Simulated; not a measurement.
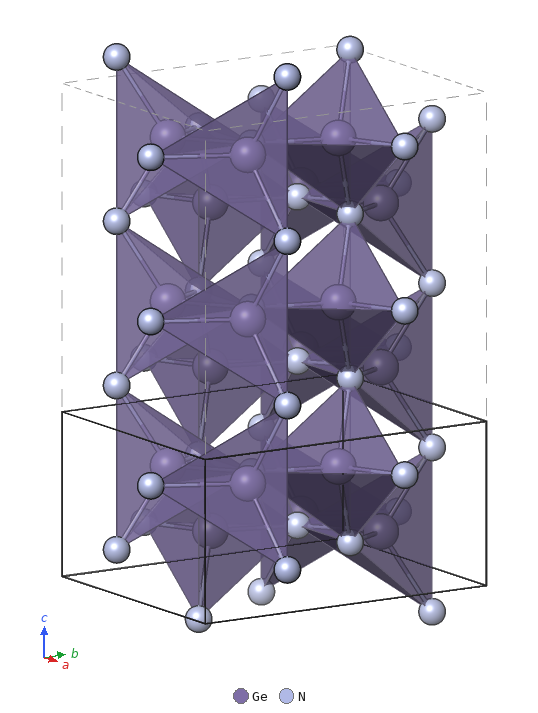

This polyhedral model is shown slightly off an axis. The drawing covers 1×1×3 cells, and the solid lines enclose one conventional unit cell. Some atoms of the next cells are drawn as well.

Ge₃N₄, space group P6_3/m (No. 176), a = 8.06 Å, b = 8.06 Å, c = 3.08 Å, α = 90.00°, β = 90.00°, γ = 120.00°.

Level of theory and settings: DFT, PBEsol, plane waves, PAW, cutoff 420 eV, a 6×6×6 grid in reciprocal space, no spin polarisation.

Question: How large a gap does the method give, if there is one?

Answer: A semiconductor at this level, with a gap of 2.09 eV, direct.

The cell started as a structure listed in the Materials Project. Earlier steps of the study, as a rule a relaxation of our own, may have changed the cell and positions, so they can lie some per cent off the listed ones. A calculation with the program used it as input.

Cost: the PBEsol phonon run behind this took 2.9 min (wall time) on one NVIDIA H100 GPU, with 2 threads of AMD EPYC 7R13 (Zen 3). The host was shared, and the program was a development build.
